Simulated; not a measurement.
CdBr2 (space group R-3m, No. 166). Coordinates: a calculation's input that goes back to an entry of the Crystallography Open Database (an earlier step may have relaxed or displaced it).

```cif
data_structure
_symmetry_space_group_name_H-M 'R-3m:H'
_symmetry_Int_Tables_number 166
_cell_length_a 3.9811
_cell_length_b 3.9811
_cell_length_c 18.8484
_cell_angle_alpha 90.000
_cell_angle_beta 90.000
_cell_angle_gamma 120.000
_cell_volume 258.71
loop_
_atom_site_label
_atom_site_type_symbol
_atom_site_symmetry_multiplicity
_atom_site_Wyckoff_symbol
_atom_site_fract_x
_atom_site_fract_y
_atom_site_fract_z
_atom_site_occupancy
Cd1 Cd 3 a 0.00000 0.00000 0.00000 1
Br1 Br 6 c 0.00000 0.00000 0.25025 1
```

Describe how the polyhedra about Cd are linked (bonds: Br–Cd below 3.1 Å).

Cd: CdBr6 octahedron, sharing edges with six neighbours.

They form layers of edge-sharing octahedra parallel to (001).

Centre to centre across a shared edge: 3.98 Å.

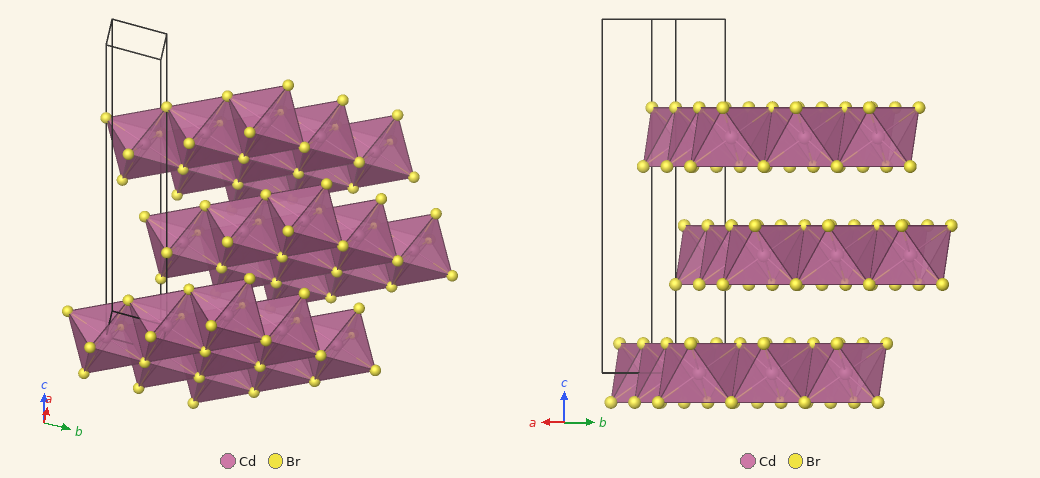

Polyhedra are drawn about Cd (bonds: Br–Cd below 3.1 Å); other atoms are plain spheres. Two views of the same piece.

Timing: the HSE06 single point behind this (3 atoms in its input) took 96 s on 4 threads (processor not recorded). Command: `dft run input.yaml --threads 4 --pin off --max-ram 3686MiB --backend cpu --events-out ev --progress --plain --runs-dir out`. The program was a development build.
